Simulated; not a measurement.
# Band-structure calculation, with input and output: SrHfO₃ (part 2 of 3)

The same run, continued: SrHfO₃ (20 atoms in the cell); DFT, PBE with spin-orbit coupling, plane waves, PAW; cutoff 420 eV, 4×4×4 k-mesh, fixed occupations. The structure derives from a Materials Project entry. The geometry comes from this level: r2SCAN.

Geometry of the input (Å; fractional positions):
```
5.7977  0.0000  0.0000
0.0000  8.1645  0.0000
0.0000  0.0000  5.7681
Sr 0.5264  0.2500  0.5057
Sr 0.9736  0.7500  0.0057
Sr 0.0264  0.2500  0.9943
Sr 0.4736  0.7500  0.4943
Hf 0.0000  0.0000  0.5000
Hf 0.5000  0.0000  0.0000
Hf 0.5000  0.5000  0.0000
Hf 0.0000  0.5000  0.5000
O  0.2824  0.4636  0.7175
O  0.2176  0.5364  0.2175
O  0.7824  0.0364  0.7825
O  0.7176  0.9636  0.2825
O  0.7176  0.5364  0.2825
O  0.7824  0.4636  0.7825
O  0.2176  0.9636  0.2175
O  0.2824  0.0364  0.7175
O  0.9848  0.2500  0.4306
O  0.5152  0.7500  0.9306
O  0.4848  0.2500  0.0694
O  0.0152  0.7500  0.5694
```

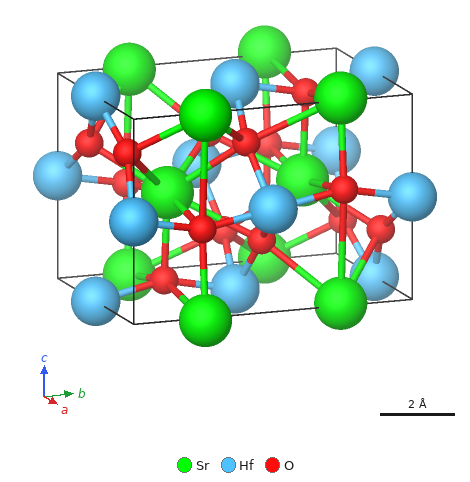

Fig. 1: The structure (ball-and-stick view of the cell of the calculation, seen slightly off an axis). An atom can appear more than once, as a periodic image.

### Log, continued
```
  k-point 0: bands = ["-48.6366", "-48.6366", "-48.6358", "-48.6358", "-48.6350", "-48.6350", "-48.6342", "-48.6342", "-23.0941", "-23.0941", "-23.0789", "-23.0789", "-23.0649", "-23.0649", "-23.0474", "-23.0474", "-21.4094", "-21.4094", "-21.3961", "-21.3961", "-21.3836", "-21.3836", "-21.3729", "-21.3729", "-15.6548", "-15.6548", "-15.6380", "-15.6380", "-15.6335", "-15.6335", "-15.5756", "-15.5756", "-15.4943", "-15.4943", "-15.4340", "-15.4340", "-15.4293", "-15.4293", "-15.4184", "-15.4184",
      "-6.0239", "-6.0239", "-5.7589", "-5.7589", "-5.4966", "-5.4966", "-5.3973", "-5.3973", "-5.2397", "-5.2397", "-5.2025", "-5.2025", "-5.1082", "-5.1082", "-4.9902", "-4.9902", "-4.8324", "-4.8324", "-4.4290", "-4.4290", "-4.3674", "-4.3674", "-4.3376", "-4.3376", "-4.1213", "-4.1213", "-3.9714", "-3.9714", "-3.9373", "-3.9373", "-3.6982", "-3.6982", "-3.1350", "-3.1350", "-3.1098", "-3.1098", "-3.0555", "-3.0555", "-2.9455", "-2.9455",
      "-2.9195", "-2.9195", "-2.7961", "-2.7961", "-2.7073", "-2.7073", "-2.5945", "-2.5945", "0.5632", "0.5632", "0.5638", "0.5638", "0.5645", "0.5645", "0.5795", "0.5795", "0.5812", "0.5812", "0.5839", "0.5839", "0.5862", "0.5862", "0.5911", "0.5911", "0.6103", "0.6103", "0.6426", "0.6426", "0.6439", "0.6439", "0.6474", "0.6474", "2.2680", "2.2680", "2.2815", "2.2815", "2.2969", "2.2969", "2.2975", "2.2975",
      "2.3005", "2.3005", "2.3023", "2.3023", "2.3152", "2.3152", "2.3190", "2.3190", "2.3201", "2.3201", "2.3225", "2.3225", "2.3506", "2.3506", "2.3541", "2.3541", "2.3561", "2.3561", "2.3599", "2.3599", "2.3848", "2.3848", "2.3973", "2.3973", "6.8401", "6.8401", "6.8909", "6.8909", "7.0414", "7.0414", "7.1102", "7.1102", "7.3190", "7.3190", "7.3341", "7.3341", "7.3662", "7.3662", "7.8461", "7.8461",
      "7.9027", "7.9027", "7.9273", "7.9273", "8.7387", "8.7387", "8.8540", "8.8540", "8.8810", "8.8810", "8.9140", "8.9140", "9.1076", "9.1076", "9.1434", "9.1434", "9.1693", "9.1693", "9.2528", "9.2528", "9.2783", "9.2783", "9.3942", "9.3942", "9.4990", "9.4990", "9.8441", "9.8441", "9.8648", "9.8648", "10.1262", "10.1262", "10.1553", "10.1553", "10.2115", "10.2115", "10.2421", "10.2421", "10.5603", "10.5603",
      "10.6136", "10.6136", "10.6663", "10.6663", "10.7150", "10.7150", "10.7321", "10.7321", "10.7511", "10.7511", "10.7889", "10.7889", "10.8804", "10.8804", "10.9280", "10.9280", "15.0498", "15.0498", "15.0805", "15.0805", "15.3088", "15.3088", "15.6404", "15.6404", "16.2735", "16.2735", "16.7733", "16.7733", "17.0413", "17.0413", "17.0950", "17.0950", "17.3875", "17.3875"]
  k-point 1: bands = ["-48.6364", "-48.6364", "-48.6355", "-48.6355", "-48.6352", "-48.6352", "-48.6344", "-48.6344", "-23.0897", "-23.0897", "-23.0747", "-23.0747", "-23.0690", "-23.0690", "-23.0524", "-23.0524", "-21.4054", "-21.4054", "-21.3929", "-21.3929", "-21.3869", "-21.3869", "-21.3762", "-21.3762", "-15.6363", "-15.6363", "-15.6124", "-15.6124", "-15.6084", "-15.6084", "-15.5864", "-15.5864", "-15.4856", "-15.4856", "-15.4623", "-15.4623", "-15.4568", "-15.4568", "-15.4367", "-15.4367",
      "-5.8490", "-5.8490", "-5.7818", "-5.7818", "-5.6325", "-5.6325", "-5.3308", "-5.3308", "-5.2005", "-5.2005", "-5.1441", "-5.1441", "-5.0220", "-5.0220", "-4.9776", "-4.9776", "-4.8603", "-4.8603", "-4.6401", "-4.6401", "-4.6013", "-4.6013", "-4.4381", "-4.4381", "-4.0410", "-4.0410", "-3.9447", "-3.9447", "-3.8197", "-3.8197", "-3.7640", "-3.7640", "-3.0957", "-3.0957", "-3.0795", "-3.0795", "-2.9480", "-2.9480", "-2.9316", "-2.9316",
      "-2.8975", "-2.8975", "-2.7820", "-2.7820", "-2.7283", "-2.7283", "-2.6243", "-2.6243", "0.5663", "0.5663", "0.5719", "0.5719", "0.5723", "0.5723", "0.5801", "0.5801", "0.5818", "0.5818", "0.5824", "0.5824", "0.5855", "0.5855", "0.5872", "0.5872", "0.6149", "0.6149", "0.6274", "0.6274", "0.6302", "0.6302", "0.6393", "0.6393", "2.2761", "2.2761", "2.2917", "2.2917", "2.2986", "2.2986", "2.3007", "2.3007",
      "2.3026", "2.3026", "2.3077", "2.3077", "2.3159", "2.3159", "2.3184", "2.3184", "2.3203", "2.3203", "2.3219", "2.3219", "2.3392", "2.3392", "2.3461", "2.3461", "2.3511", "2.3511", "2.3566", "2.3566", "2.3628", "2.3628", "2.3835", "2.3835", "7.0063", "7.0063", "7.0536", "7.0536", "7.2075", "7.2075", "7.4483", "7.4483", "7.5127", "7.5127", "7.6391", "7.6391", "7.7016", "7.7016", "7.7531", "7.7531",
      "7.9669", "7.9669", "8.0942", "8.0942", "8.2363", "8.2363", "8.4941", "8.4941", "8.7014", "8.7014", "8.7706", "8.7706", "8.8917", "8.8917", "8.9835", "8.9835", "9.1091", "9.1091", "9.1727", "9.1727", "9.3255", "9.3255", "9.4748", "9.4748", "9.6987", "9.6987", "9.7670", "9.7670", "9.8975", "9.8975", "9.9499", "9.9499", "10.0445", "10.0445", "10.1202", "10.1202", "10.1856", "10.1856", "10.2195", "10.2195",
      "10.2541", "10.2541", "10.3998", "10.3998", "10.5199", "10.5199", "10.6871", "10.6871", "10.6991", "10.6991", "10.7113", "10.7113", "10.7663", "10.7663", "10.8151", "10.8151", "15.3988", "15.3988", "15.4946", "15.4946", "15.7496", "15.7496", "16.0734", "16.0734", "16.8320", "16.8320", "16.8597", "16.8597", "16.9875", "16.9875", "17.1986", "17.1986", "17.2379", "17.2379"]
  k-point 2: bands = ["-48.6358", "-48.6358", "-48.6358", "-48.6358", "-48.6350", "-48.6350", "-48.6350", "-48.6350", "-23.0793", "-23.0793", "-23.0793", "-23.0793", "-23.0638", "-23.0638", "-23.0638", "-23.0638", "-21.3962", "-21.3962", "-21.3962", "-21.3962", "-21.3843", "-21.3843", "-21.3843", "-21.3843", "-15.6115", "-15.6115", "-15.6115", "-15.6115", "-15.5389", "-15.5389", "-15.5389", "-15.5389", "-15.5347", "-15.5347", "-15.5347", "-15.5347", "-15.4609", "-15.4609", "-15.4609", "-15.4609",
      "-5.7789", "-5.7789", "-5.7789", "-5.7789", "-5.4203", "-5.4203", "-5.4203", "-5.4203", "-5.1089", "-5.1089", "-5.1089", "-5.1089", "-5.0362", "-5.0362", "-5.0362", "-5.0362", "-4.8254", "-4.8254", "-4.8254", "-4.8254", "-4.6730", "-4.6730", "-4.6730", "-4.6730", "-3.9616", "-3.9616", "-3.9616", "-3.9616", "-3.7869", "-3.7869", "-3.7869", "-3.7869", "-3.0391", "-3.0391", "-3.0391", "-3.0391", "-2.9277", "-2.9277", "-2.9277", "-2.9277",
      "-2.7987", "-2.7987", "-2.7987", "-2.7987", "-2.6887", "-2.6887", "-2.6887", "-2.6887", "0.5736", "0.5736", "0.5736", "0.5736", "0.5819", "0.5819", "0.5819", "0.5819", "0.5842", "0.5842", "0.5842", "0.5842", "0.5960", "0.5960", "0.5960", "0.5960", "0.5972", "0.5972", "0.5972", "0.5972", "0.6282", "0.6282", "0.6282", "0.6282", "2.2909", "2.2909", "2.2909", "2.2909", "2.3136", "2.3136", "2.3136", "2.3136",
      "2.3182", "2.3182", "2.3182", "2.3182", "2.3190", "2.3190", "2.3190", "2.3190", "2.3213", "2.3213", "2.3213", "2.3213", "2.3224", "2.3224", "2.3224", "2.3224", "2.3278", "2.3278", "2.3278", "2.3278", "2.3678", "2.3678", "2.3678", "2.3678", "7.0673", "7.0673", "7.0673", "7.0673", "7.6655", "7.6655", "7.6655", "7.6655", "7.9168", "7.9168", "7.9168", "7.9168", "8.1462", "8.1462", "8.1462", "8.1462",
      "8.1991", "8.1991", "8.1991", "8.1991", "8.4204", "8.4204", "8.4204", "8.4204", "8.4986", "8.4986", "8.4986", "8.4986", "8.5593", "8.5593", "8.5593", "8.5593", "8.7094", "8.7094", "8.7094", "8.7094", "9.2178", "9.2178", "9.2178", "9.2178", "9.4138", "9.4138", "9.4138", "9.4138", "9.6585", "9.6585", "9.6585", "9.6585", "9.9550", "9.9550", "9.9550", "9.9550", "10.3937", "10.3937", "10.3937", "10.3937",
      "10.4191", "10.4191", "10.4191", "10.4191", "10.4748", "10.4748", "10.4748", "10.4748", "10.5342", "10.5342", "10.5342", "10.5342", "10.6437", "10.6437", "10.6437", "10.6437", "16.1571", "16.1571", "16.1571", "16.1571", "16.3543", "16.3543", "16.3543", "16.3543", "16.7092", "16.7092", "16.7092", "16.7092", "17.0549", "17.0549", "17.0549", "17.0549", "17.4861", "17.4861"]
  k-point 26: bands = ["-48.6354", "-48.6354", "-48.6354", "-48.6354", "-48.6354", "-48.6354", "-48.6354", "-48.6354", "-23.0734", "-23.0734", "-23.0734", "-23.0734", "-23.0702", "-23.0702", "-23.0702", "-23.0702", "-21.3900", "-21.3900", "-21.3900", "-21.3900", "-21.3899", "-21.3899", "-21.3899", "-21.3899", "-15.6096", "-15.6096", "-15.6096", "-15.6096", "-15.5956", "-15.5956", "-15.5956", "-15.5956", "-15.4721", "-15.4721", "-15.4721", "-15.4721", "-15.4663", "-15.4663", "-15.4663", "-15.4663",
      "-5.7605", "-5.7605", "-5.7605", "-5.7605", "-5.7271", "-5.7271", "-5.7271", "-5.7271", "-5.0327", "-5.0327", "-5.0327", "-5.0327", "-5.0033", "-5.0033", "-5.0033", "-5.0033", "-4.7700", "-4.7700", "-4.7700", "-4.7700", "-4.6922", "-4.6922", "-4.6922", "-4.6922", "-3.8721", "-3.8721", "-3.8721", "-3.8721", "-3.7667", "-3.7667", "-3.7667", "-3.7667", "-2.9626", "-2.9626", "-2.9626", "-2.9626", "-2.9513", "-2.9513", "-2.9513", "-2.9513",
      "-2.6946", "-2.6946", "-2.6946", "-2.6946", "-2.6757", "-2.6757", "-2.6757", "-2.6757", "0.5754", "0.5754", "0.5754", "0.5754", "0.5789", "0.5789", "0.5789", "0.5789", "0.5837", "0.5837", "0.5837", "0.5837", "0.5838", "0.5838", "0.5838", "0.5838", "0.6192", "0.6192", "0.6192", "0.6192", "0.6266", "0.6266", "0.6266", "0.6266", "2.2917", "2.2917", "2.2917", "2.2917", "2.2984", "2.2984", "2.2984", "2.2984",
      "2.3143", "2.3143", "2.3143", "2.3143", "2.3157", "2.3157", "2.3157", "2.3157", "2.3251", "2.3251", "2.3251", "2.3251", "2.3264", "2.3264", "2.3264", "2.3264", "2.3594", "2.3594", "2.3594", "2.3594", "2.3644", "2.3644", "2.3644", "2.3644", "7.0638", "7.0638", "7.0638", "7.0638", "7.0640", "7.0640", "7.0640", "7.0640", "7.7418", "7.7418", "7.7418", "7.7418", "7.7455", "7.7455", "7.7455", "7.7455",
      "8.2745", "8.2745", "8.2745", "8.2745", "8.3268", "8.3268", "8.3268", "8.3268", "8.8960", "8.8960", "8.8960", "8.8960", "8.9423", "8.9423", "8.9423", "8.9423", "9.0949", "9.0949", "9.0949", "9.0949", "9.1258", "9.1258", "9.1258", "9.1258", "9.4679", "9.4679", "9.4679", "9.4679", "9.4868", "9.4868", "9.4868", "9.4868", "9.9940", "9.9940", "9.9940", "9.9940", "9.9943", "9.9943", "9.9943", "9.9943",
      "10.3355", "10.3355", "10.3355", "10.3355", "10.3676", "10.3676", "10.3676", "10.3676", "10.5985", "10.5985", "10.5985", "10.5985", "10.6093", "10.6093", "10.6093", "10.6093", "16.3205", "16.3205", "16.3205", "16.3205", "16.4263", "16.4263", "16.4263", "16.4263", "17.0801", "17.0801", "17.0801", "17.0801", "17.1305", "17.1305", "17.1305", "17.1305", "17.7327", "17.7327"]
```

### File v_z.tsv
```
# z_ang	v_es[eV]	v_tot[eV]	b_x[eV]	b_y[eV]	b_z[eV]
# format = dft-planar-average/11
# xc	pbe
# density_cutoff_ev	1680
# datasets	Sr=:simpson_from_first_knot:soft	Hf=:simpson_from_first_knot:soft	O=:simpson_from_first_knot:soft
# lattice	5.797743784	0.000000000	0.000000000
# lattice	0.000000000	8.164498660	0.000000000
# lattice	0.000000000	0.000000000	5.768107393
# sites	20
# site	38	3.052078634	2.041124665	2.916841733
# site	38	5.644537041	6.123373995	0.032788036
# site	38	0.153206743	2.041124665	5.735319357
# site	38	2.745665149	6.123373995	2.851265660
# site	72	0.000000000	0.000000000	2.884053697
# site	72	2.898871892	0.000000000	0.000000000
# site	72	2.898871892	4.082249330	0.000000000
# site	72	0.000000000	4.082249330	2.884053697
# site	8	1.637436304	3.784758887	4.138427106
# site	8	1.261435588	4.379739774	1.254373409
# site	8	4.536308196	0.297490443	4.513733984
# site	8	4.160307480	7.867008217	1.629680288
# site	8	4.160307480	4.379739774	1.629680288
# site	8	4.536308196	3.784758887	4.513733984
# site	8	1.261435588	7.867008217	1.254373409
# site	8	1.637436304	0.297490443	4.138427106
# site	8	5.709663102	2.041124665	2.483907177
# site	8	2.986952574	6.123373995	5.367960874
# site	8	2.810791210	2.041124665	0.400146519
# site	8	0.088080682	6.123373995	3.284200216
0.000000	-2.315421e0	-1.495301e1	0.000000e0	0.000000e0	0.000000e0
0.144203	-1.656955e0	-1.414514e1	0.000000e0	0.000000e0	0.000000e0
0.288405	1.325939e-1	-1.194948e1	0.000000e0	0.000000e0	0.000000e0
0.432608	2.666284e0	-8.857060e0	0.000000e0	0.000000e0	0.000000e0
0.576811	5.462389e0	-5.544433e0	0.000000e0	0.000000e0	0.000000e0
0.721013	7.754743e0	-2.804289e0	0.000000e0	0.000000e0	0.000000e0
0.865216	9.391547e0	-8.136860e-1	0.000000e0	0.000000e0	0.000000e0
1.009419	1.021814e1	2.503023e-1	0.000000e0	0.000000e0	0.000000e0
1.153621	1.028680e1	3.623501e-1	0.000000e0	0.000000e0	0.000000e0
1.297824	1.015106e1	1.957761e-1	0.000000e0	0.000000e0	0.000000e0
1.442027	1.008170e1	1.690612e-1	0.000000e0	0.000000e0	0.000000e0
1.586230	1.015106e1	1.957761e-1	0.000000e0	0.000000e0	0.000000e0
1.730432	1.028680e1	3.623501e-1	0.000000e0	0.000000e0	0.000000e0
1.874635	1.021814e1	2.503023e-1	0.000000e0	0.000000e0	0.000000e0
2.018838	9.391547e0	-8.136860e-1	0.000000e0	0.000000e0	0.000000e0
2.163040	7.754743e0	-2.804289e0	0.000000e0	0.000000e0	0.000000e0
2.307243	5.462389e0	-5.544433e0	0.000000e0	0.000000e0	0.000000e0
2.451446	2.666284e0	-8.857060e0	0.000000e0	0.000000e0	0.000000e0
2.595648	1.325939e-1	-1.194948e1	0.000000e0	0.000000e0	0.000000e0
2.739851	-1.656955e0	-1.414514e1	0.000000e0	0.000000e0	0.000000e0
2.884054	-2.315421e0	-1.495301e1	0.000000e0	0.000000e0	0.000000e0
3.028256	-1.656955e0	-1.414514e1	0.000000e0	0.000000e0	0.000000e0
3.172459	1.325939e-1	-1.194948e1	0.000000e0	0.000000e0	0.000000e0
3.316662	2.666284e0	-8.857060e0	0.000000e0	0.000000e0	0.000000e0
3.460864	5.462389e0	-5.544433e0	0.000000e0	0.000000e0	0.000000e0
3.605067	7.754743e0	-2.804289e0	0.000000e0	0.000000e0	0.000000e0
3.749270	9.391547e0	-8.136860e-1	0.000000e0	0.000000e0	0.000000e0
3.893472	1.021814e1	2.503023e-1	0.000000e0	0.000000e0	0.000000e0
4.037675	1.028680e1	3.623501e-1	0.000000e0	0.000000e0	0.000000e0
4.181878	1.015106e1	1.957761e-1	0.000000e0	0.000000e0	0.000000e0
4.326081	1.008170e1	1.690612e-1	0.000000e0	0.000000e0	0.000000e0
4.470283	1.015106e1	1.957761e-1	0.000000e0	0.000000e0	0.000000e0
4.614486	1.028680e1	3.623501e-1	0.000000e0	0.000000e0	0.000000e0
4.758689	1.021814e1	2.503023e-1	0.000000e0	0.000000e0	0.000000e0
4.902891	9.391547e0	-8.136860e-1	0.000000e0	0.000000e0	0.000000e0
5.047094	7.754743e0	-2.804289e0	0.000000e0	0.000000e0	0.000000e0
5.191297	5.462389e0	-5.544433e0	0.000000e0	0.000000e0	0.000000e0
5.335499	2.666284e0	-8.857060e0	0.000000e0	0.000000e0	0.000000e0
5.479702	1.325939e-1	-1.194948e1	0.000000e0	0.000000e0	0.000000e0
5.623905	-1.656955e0	-1.414514e1	0.000000e0	0.000000e0	0.000000e0
```

Cost: the run behind this (20 atoms in its input) took 25 s on one NVIDIA H100 GPU, with 2 threads of AMD EPYC 7R13 (Zen 3). The host was shared with other jobs. The program was a development build.
